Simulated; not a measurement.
Read the following structure.

```yaml
crystal:
  lattice:
    - [-2.44244, 4.22160, 0.01690]
    - [2.46388, 4.23398, 0.03433]
    - [-0.00906, 2.79101, -4.51665]
  atoms:
    - { symbol: Al, position: [0.00000, 0.00000, 0.00000] }
    - { symbol: Al, position: [0.52275, 0.43392, 0.51494] }
    - { symbol: Al, position: [0.69626, 0.68252, 0.95212] }
    - { symbol: Al, position: [0.27798, 0.30257, 0.10445] }
    - { symbol: O, position: [0.18341, 0.35479, 0.74520] }
    - { symbol: O, position: [0.26798, 0.86607, 0.22123] }
    - { symbol: O, position: [0.61396, 0.26968, 0.21097] }
    - { symbol: O, position: [0.39705, 0.70842, 0.75788] }
    - { symbol: O, position: [0.70369, 0.09509, 0.80503] }
    - { symbol: O, position: [0.91777, 0.55892, 0.25711] }
```

**Interpret the file: composition, symmetry and coordination.**

The stoichiometry is Al2O3. The space group is P1: only translations remain. Cell content 4 Al, 6 O; Z = 2. Al is coordinated by six O at 1.66 to 2.20 Å. The coordination shell of O holds four Al at 1.66 to 2.20 Å. Some metal-metal contacts may not be counted. The bonds build a three-dimensional framework.

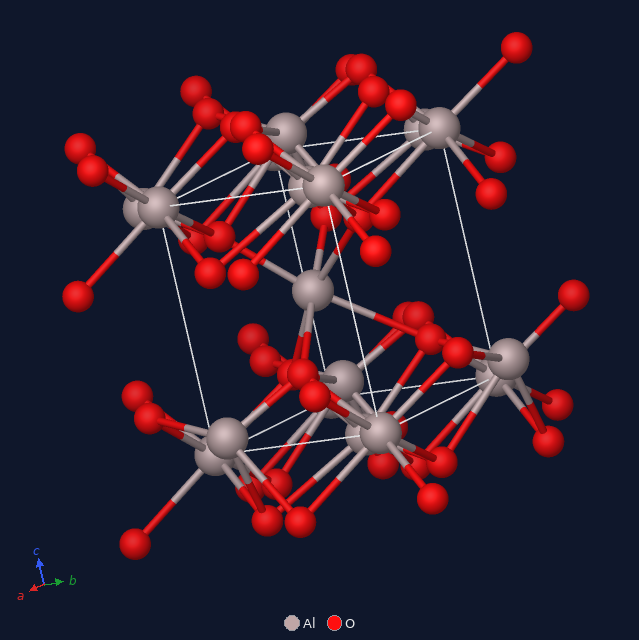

The crystal in a ball-and-stick representation, seen slightly off an axis. One unit cell is framed, with atoms on its boundary repeated. The bonded neighbours beyond the faces are included.

The structure comes from a structure listed in the Materials Project. The cell was then strained or its atoms displaced on purpose. It went into a calculation with the program.

At this level of theory the run's own cell isn't at rest (forces up to 7.4 eV/Å), so its distances can differ from those at equilibrium, the more so the softer the solid.

A run of the PBE single point behind this (10 atoms in its input) took 43 s of wall time on 2 threads of Intel Xeon at 2.5 GHz (Skylake/Cascade Lake), with a peak memory of 0.73 GiB. Command: `dft run input.yaml --threads 2 --pin off --max-ram 5120MiB --backend cpu --events-out ev --progress --plain --runs-dir out`. The host was shared, so the time is rough. The program was a development build.
